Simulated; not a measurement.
# Calculations on Na

### Relaxation

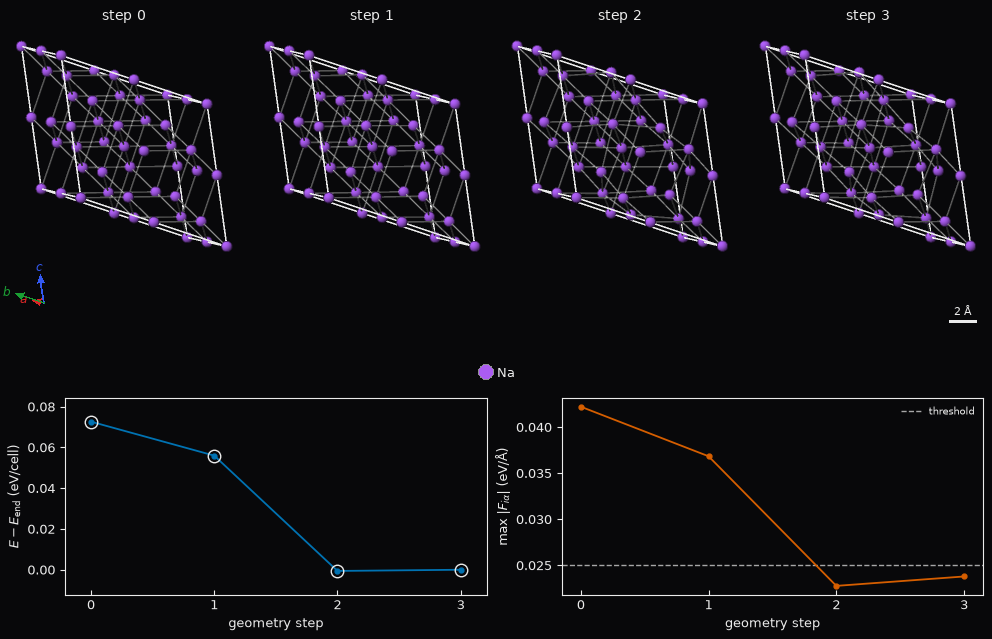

Frames of a relaxation of a defect cell of composition Na, marked on the history of the run. The picture is a ball-and-stick view of the cell of the calculation (origin shifted), seen from a free direction.

Case: Na vacancy (site a), charge +0, atoms relaxed at the host's cell.

Theory: DFT PBE, scalar-relativistic, plane waves, PAW.

The input:
```yaml
crystal:
  lattice:
    - [8.3931627978, 0.0, -8.3931627978]
    - [8.3931627978, -8.3931627978, 0.0]
    - [0.0, -8.3931627978, -8.3931627978]
  atoms:
    - { symbol: Na, position: [0.875, 0.375, 0.875] }
    - { symbol: Na, position: [0.375, 0.875, 0.875] }
    - { symbol: Na, position: [0.75, 0.75, 0.75] }
    - { symbol: Na, position: [0.375, 0.375, 0.875] }
    - { symbol: Na, position: [0.75, 0.25, 0.75] }
    - { symbol: Na, position: [0.25, 0.75, 0.75] }
    - { symbol: Na, position: [0.625, 0.625, 0.625] }
    - { symbol: Na, position: [0.875, 0.875, 0.375] }
    - { symbol: Na, position: [0.25, 0.25, 0.75] }
    - { symbol: Na, position: [0.625, 0.125, 0.625] }
    - { symbol: Na, position: [0.125, 0.625, 0.625] }
    - { symbol: Na, position: [0.5, 0.5, 0.5] }
    - { symbol: Na, position: [0.875, 0.375, 0.375] }
    - { symbol: Na, position: [0.375, 0.875, 0.375] }
    - { symbol: Na, position: [0.75, 0.75, 0.25] }
    - { symbol: Na, position: [0.125, 0.125, 0.625] }
    - { symbol: Na, position: [0.5, 0.0, 0.5] }
    - { symbol: Na, position: [0.0, 0.5, 0.5] }
    - { symbol: Na, position: [0.375, 0.375, 0.375] }
    - { symbol: Na, position: [0.75, 0.25, 0.25] }
    - { symbol: Na, position: [0.25, 0.75, 0.25] }
    - { symbol: Na, position: [0.625, 0.625, 0.125] }
    - { symbol: Na, position: [0.0, 1.0, 0.5] }
    - { symbol: Na, position: [0.25, 0.25, 0.25] }
    - { symbol: Na, position: [0.625, 0.125, 0.125] }
    - { symbol: Na, position: [0.125, 0.625, 0.125] }
    - { symbol: Na, position: [0.5, 0.5, 0.0] }
    - { symbol: Na, position: [0.125, 0.125, 0.125] }
    - { symbol: Na, position: [0.5, 0.0, 0.0] }
    - { symbol: Na, position: [0.0, 0.5, 0.0] }
    - { symbol: Na, position: [0.0, 0.0, 0.0] }
basis:
  ecutwfc: 420
  xc_grid: 2
kpoints:
  mp_grid: { grid: [3, 3, 3], shift: [0.0, 0.0, 0.0] }
hamiltonian:
  xc: pbe
scf:
  occupations: { method: gaussian, width: 0.1 }
output:
  forces: true
  stress: false
  eigenvalues: true
  write_density: true
  write_potential: true
  elf: true
  volumetric_format: npy
relax:
  adjacent_minimum: "off"
  f_tol: 0.025
  max_steps: 45
```

Command:
```bash
dft run input.yaml --threads 4 --pin off --max-ram 8192MiB --backend cpu --events-out ev --progress --plain --runs-dir out
```

Question: What happens along the run?

Answer: The largest moves, 0.23 Å, are those of 8 atoms (Na3, Na5, Na6, Na15 and others). Na31 goes along [−1 −1 −1]. The lattice vectors keep their values. Among the contacts that change: Na23–Na28 3.634 → 3.860 Å, Na13–Na15 3.634 → 3.716 Å, Na12–Na19 3.634 → 3.690 Å, Na20–Na28 3.634 → 3.579 Å. The energy falls by 72.6 meV per cell of the calculation in 3 geometry steps. The largest force component goes from 0.042 to 0.024 eV/Å. From step 0 to 1: Na atoms move most (0.03 Å), energy −16.7 meV per cell of the calculation. From step 1 to 2: Na atoms move most (0.19 Å), energy −56.6 meV per cell of the calculation. From step 2 to 3: Na atoms move most (0.06 Å), energy +0.6 meV per cell of the calculation.

### Relaxation

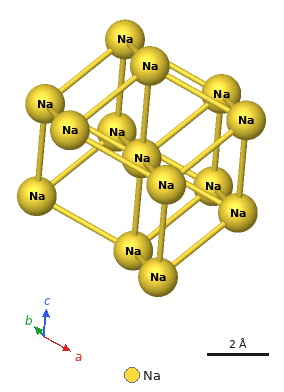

This is the input geometry for a relaxation of a defect cell of composition Na. Style: ball-and-stick. Shown: the atoms within 5.8 Å of the atom that moves most (axes of the cell of the calculation (origin shifted)), slightly off an axis.

Case: Na vacancy (site a), charge +0, atoms relaxed at the host's cell.

All numbers below come from DFT PBE, scalar-relativistic, plane waves, PAW.

Set-up: plane-wave cutoff 420 eV; k-point mesh 2 × 2 × 2; occupations gaussian; smearing width 0.1 eV; no spin polarisation; atoms relaxed in a fixed cell; force threshold 0.025 eV/Å; at most 45 steps.

```
Na
1.0
    -8.39316   -8.39316    8.39316
    -8.39316    8.39316   -8.39316
     8.39316   -8.39316   -8.39316
Na
63
Direct
  0.50000 0.75000 0.75000
  0.25000 0.75000 0.75000
  0.00000 0.75000 0.75000
  0.75000 0.50000 0.75000
  0.50000 0.50000 0.75000
  0.25000 0.50000 0.75000
  0.00000 0.50000 0.75000
  0.75000 0.25000 0.75000
  0.50000 0.25000 0.75000
  0.25000 0.25000 0.75000
  0.00000 0.25000 0.75000
  0.75000 0.00000 0.75000
  0.50000 0.00000 0.75000
  0.25000 0.00000 0.75000
  0.00000 0.00000 0.75000
  0.75000 0.75000 0.50000
  0.50000 0.75000 0.50000
  0.25000 0.75000 0.50000
  0.00000 0.75000 0.50000
  0.75000 0.50000 0.50000
  0.50000 0.50000 0.50000
  0.25000 0.50000 0.50000
  0.00000 0.50000 0.50000
  0.75000 0.25000 0.50000
  0.50000 0.25000 0.50000
  0.25000 0.25000 0.50000
  0.00000 0.25000 0.50000
  0.75000 0.00000 0.50000
  0.50000 0.00000 0.50000
  0.25000 0.00000 0.50000
  0.00000 0.00000 0.50000
  0.75000 0.75000 0.25000
  0.50000 0.75000 0.25000
  0.25000 0.75000 0.25000
  0.00000 0.75000 0.25000
  0.75000 0.50000 0.25000
  0.50000 0.50000 0.25000
  0.25000 0.50000 0.25000
  0.00000 0.50000 0.25000
  0.75000 0.25000 0.25000
  0.50000 0.25000 0.25000
  0.25000 0.25000 0.25000
  0.00000 0.25000 0.25000
  0.75000 0.00000 0.25000
  0.50000 0.00000 0.25000
  0.25000 0.00000 0.25000
  0.00000 0.00000 0.25000
  0.75000 0.75000 0.00000
  0.50000 0.75000 0.00000
  0.25000 0.75000 0.00000
  0.00000 0.75000 0.00000
  0.75000 0.50000 0.00000
  0.50000 0.50000 0.00000
  0.25000 0.50000 0.00000
  0.00000 0.50000 0.00000
  0.75000 0.25000 0.00000
  0.50000 0.25000 0.00000
  0.25000 0.25000 0.00000
  0.00000 0.25000 0.00000
  0.75000 0.00000 0.00000
  0.50000 0.00000 0.00000
  0.25000 0.00000 0.00000
  0.00000 0.00000 0.00000
```

### Where does the relaxation end?

The largest moves, 0.21 Å, are those of 8 atoms (Na1, Na3, Na4, Na12 and others). Na63 goes along [−1 −1 −1]. The cell stays as it was. Near-neighbour distances that change, for instance: Na42–Na63 3.634 → 3.847 Å, Na15–Na58 3.634 → 3.596 Å, Na12–Na15 3.634 → 3.665 Å, Na42–Na43 3.634 → 3.615 Å. The energy falls by 62.8 meV per cell of the calculation in 3 accepted moves (4 points after the start). The largest force component goes from 0.037 to 0.0015 eV/Å. The line search rejected the trial step at point 3 of the run, counted from 0. The run took 2.5 min on 8 threads of Intel(R) Xeon(R) Processor @ 2.10GHz (Emerald Rapids), on a shared host, peak memory 8.8 GiB.

After the run, drawn alike:

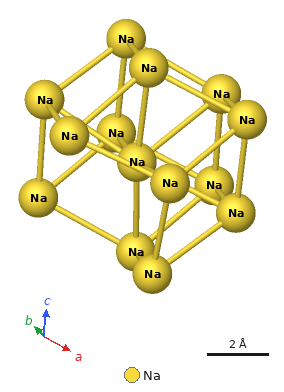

### Defect

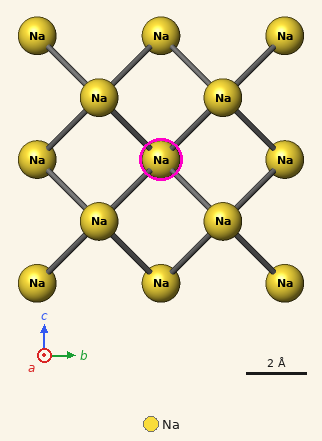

Perfect Na. Style: ball-and-stick. Shown: the atoms within 6.0 Å of one point, in a slice 5.0 Å thick across the line of sight, along the a axis.

All numbers below come from DFT PBEsol, scalar-relativistic, plane waves, PAW. Set-up: plane-wave cutoff 420 eV; k-point mesh 3 × 3 × 3; occupations gaussian; smearing width 0.1 eV; no spin polarisation. The cell is small and the k-mesh coarse, so the numbers are rough. The axes drawn are those of the host's conventional cell.

A sodium atom is taken out (a vacancy) at the ringed place, in charge state 0. The supercell has 32 sites, and the atoms are relaxed at the host's cell.

Q: Predict the relaxed surroundings of the defect.

A: Around the empty Na site the host had 8 Na at 3.61 Å; after relaxation the nearest atoms are 8 Na at 3.39 Å. Of the host's atoms, a sodium atom moves furthest from its site, by 0.22 Å. Relaxing the atoms from the host's sites lowers the energy by 0.08 eV. At a tolerance of 0.02 Å the relaxed supercell has space group Fm-3m.

The relaxed defect, seen from the same direction:

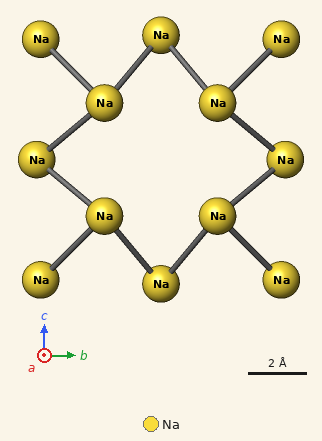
